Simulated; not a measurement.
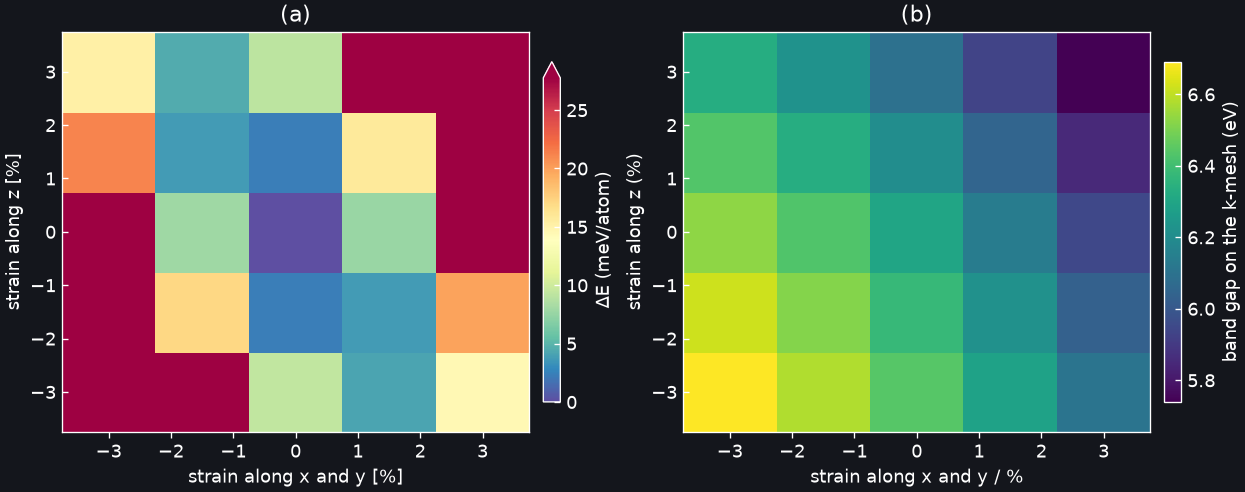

SiO₂ (P6_422, No. 181; 9 atoms in the cell). The cell is strained homogeneously, by one strain along x and y and another along z, with fractional coordinates fixed (x along [1 0 0], z along [0 0 1] of the conventional cell). Coordinates scanned: (1) strain along x and y; (2) strain along z. The grid has 5 × 5 points. Energies are in meV/atom, from the lowest grid point. Level of theory: DFT r2SCAN, scalar-relativistic, plane waves, PAW. Settings: cutoff 500 eV, k-mesh 6×6×4 in the order of the run's cell vectors, gaussian smearing 0.05 eV, no spin polarisation.

Panel (a) is the energy; panel (b) is the computed band gap on the k-mesh, in eV.

In the figure: one coloured cell a grid point, one colour for all values above the top of the scale.

Q: How does the band gap on the k-mesh vary over the map, and what is it at the lowest grid point?

A: It runs from 5.74 eV at strain along x and y = 3.0 %, strain along z = 3.0 % to 6.69 eV at strain along x and y = −3.0 %, strain along z = −3.0 %. At the lowest grid point, strain along x and y = 0.0 %, strain along z = 0.0 %, it is 6.30 eV.
